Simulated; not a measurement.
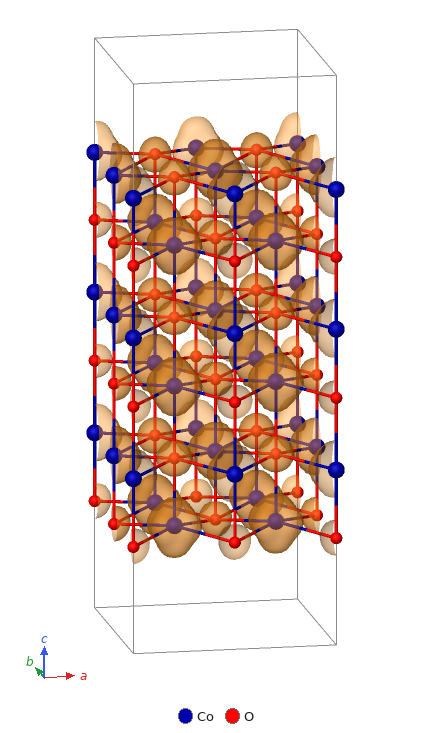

Figure. CoO (slab). Isosurfaces of the spin density at +0.2 (orange) and −0.2 e/Å³ (purple), seen slightly off an axis. Sticks mark near contacts.

The program warned that this state isn't the lowest known; spin-polarised.

Theory: DFT PBE, scalar-relativistic, plane waves, PAW.

In a PAW calculation such maps are meaningful between the atoms, not at the nuclei.

Describe the spin distribution.

Answer. The spin density sits on Co: +2.5 μB (×6) in one cell of 12 atoms, with smaller moments on other sites: O (up to +0.37 μB): parallel moments (a ferromagnetic arrangement) in this solution. The cell of the calculation (12 atoms) carries 17.9 μB of net spin moment. Only one sign reaches the isovalue.

The PBE relaxation behind this (12 atoms in its input) took 9.1 min of wall time on 2 threads of Intel Xeon Platinum 8259CL (Skylake/Cascade Lake), with a peak memory of 1.1 GiB. The host was shared, so the time is rough. The program was a development build.
